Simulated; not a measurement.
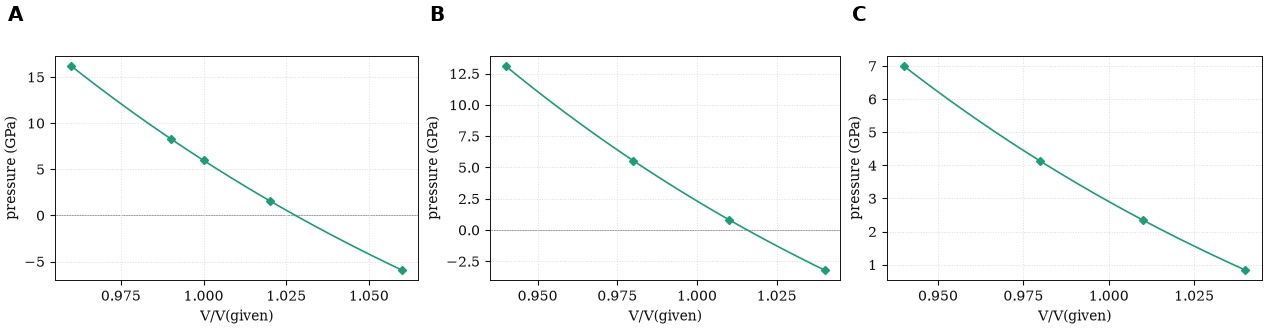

Each panel shows the pressure against V/V(given) for one of these solids: InSe, R3m (No. 160), 28.8 Å³/atom; TiO₂, I4_1/amd (No. 141), 11.4 Å³/atom; TiSi₂, Fddd (No. 70), 14.0 Å³/atom.

Method: periodic Kohn-Sham DFT of a crystal at fixed atoms, scaled to the stated factor times the given cell; pressure positive in compression. Level: PBE.

Match the panels to the solids.

A is TiO₂ (pressure from −5.9 GPa to 16.2 GPa); B is TiSi₂ (pressure from −3.2 GPa to 13.1 GPa); C is InSe (pressure from 0.835 GPa to 6.996 GPa).

For InSe, limits of the calculation: field gradient without spin-orbit coupling on heavy atoms; the volumes run don't bracket the minimum of the energy, so any equilibrium value is extrapolated; shape and atomic fractions are frozen while scaling, which makes layered, chain and framework solids too stiff.

For TiO₂, limits of the calculation: shape and atomic fractions are frozen while scaling, which makes layered, chain and framework solids too stiff.

For TiSi₂, limits of the calculation: no gap: field gradients move with the k mesh; shape and atomic fractions are frozen while scaling, which makes layered, chain and framework solids too stiff.

Time and hardware: 13 timed runs behind this (inputs of 4 to 6 atoms) took 8.9 to 70 s of wall time each (median 33 s), on 1 to 2 threads of various Arm Neoverse and Intel Xeon processors. Launch command of the longest: `dft run input.yaml --threads 2 --pin off --max-ram 6144MiB --backend cpu --events-out ev --progress --plain --runs-dir out`. The hosts were shared with other jobs. The program was a development build.
